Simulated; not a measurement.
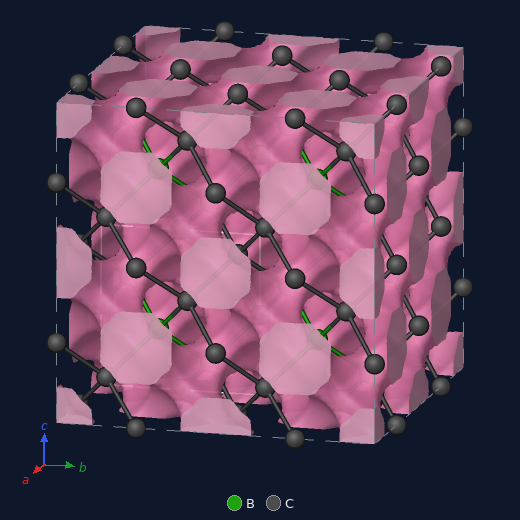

The pink surface encloses the points that the centre of a probe sphere of radius 0.25 Å can occupy in BC7 (P-43m), computed on a grid of about 0.15 Å (2×2×2 cells shown, view slightly off an axis; pale faces close the region where the box cuts it).

The atoms' radii are covalent radii (Cordero): B 0.84 Å, C 0.76 Å.

Source of the atomic positions: the end point of a relaxation with the program, DFT PBEsol, scalar-relativistic, plane waves, PAW.

```cif
data_structure
_symmetry_space_group_name_H-M 'P-43m'
_symmetry_Int_Tables_number 215
_cell_length_a 3.6008
_cell_length_b 3.6008
_cell_length_c 3.6008
_cell_angle_alpha 90.000
_cell_angle_beta 90.000
_cell_angle_gamma 90.000
_cell_volume 46.69
loop_
_atom_site_label
_atom_site_type_symbol
_atom_site_symmetry_multiplicity
_atom_site_Wyckoff_symbol
_atom_site_fract_x
_atom_site_fract_y
_atom_site_fract_z
_atom_site_occupancy
B1 B 1 b 0.50000 0.50000 0.50000 1
C1 C 3 d 0.50000 0.00000 0.00000 1
C2 C 4 e 0.24503 0.24503 0.75497 1
```

Is the space open to the probe made of pockets or channels?

Answer. Where they connect, they form a three-dimensional network.

What share of the cell can the probe's centre reach?

Answer. About 35 % of the volume (17 Å³ of 46.7 Å³).

Give the largest included and the largest free sphere.

Answer. The largest sphere that fits anywhere has a diameter of 1.62 Å; the largest that can travel through the crystal, about 1.4 Å.

How does the connectivity change as the probe shrinks?

Answer. Below a radius of about 0.68 Å the space forms a three-dimensional network. These are grid estimates, good to about 0.05 Å.

The PBEsol cell relaxation behind this (8 atoms in its input) needed 3.1 min (wall time) on 2 threads of Intel Xeon Platinum 8375C (Ice Lake), with a peak memory of 0.87 GiB. Command: `dft run input.yaml --threads 2 --pin off --max-ram 5120MiB --backend cpu --events-out ev --progress --plain --runs-dir out`. The host was shared, so the time is rough. The program was a development build.
